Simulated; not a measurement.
System: ScF₃, space group Pm-3m (No. 221).

Structure:
```xyz
4
Lattice="4.0125 0.0000 0.0000 0.0000 4.0125 0.0000 0.0000 0.0000 4.0125" Properties=species:S:1:pos:R:3 pbc="T T T"
Sc    0.0000    0.0000    0.0000
F     0.0000    0.0000    2.0062
F     0.0000    2.0062    0.0000
F     2.0062    0.0000    0.0000
```

How it was computed, with an electronic-structure code: Born effective charges by linear response at the zone centre, in units of the proton charge, Cartesian axes of the given cell; plane-wave DFT, no spin polarisation. Level: PBE.

- k mesh: 7×7×7
- occupations: fixed
- potentials: built-in PAW
- wave cutoff: 420 eV
- density cutoff: 1680 eV
- program settings: xc grid level 2, xc grid task field_response

What does the calculation give for the mean Born effective charge of each atom? The cases: Sc; F 1; F 2; F 3.

The largest in size is that of Sc, 3.98 e, and the charges add up to 0.00 e. F 1, F 2 and F 3 are equally anisotropic; for F 1: its diagonal components run from −2.69 to −0.65 e.

```
atom  mean Born effective charge (e)  Born charge xx (e)  Born charge zz (e)
  Sc                            3.98               3.985               3.985
 F 1                           -1.33              -0.647              -2.692
 F 2                           -1.33              -0.647              -0.647
 F 3                           -1.33              -2.692              -0.647
```

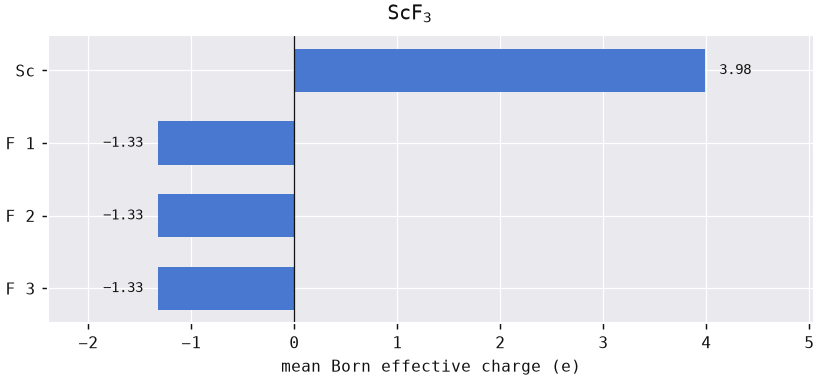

Cost: the run behind this (4 atoms in its input) took 15 s on 2 threads of Intel Xeon at 2.5 GHz (Skylake/Cascade Lake), with a peak memory of 0.49 GiB. The command was `dft run input.yaml --threads 2 --pin off --max-ram 5632MiB --backend cpu --events-out ev --progress --plain --runs-dir out`. The host was shared, and the program was a development build.
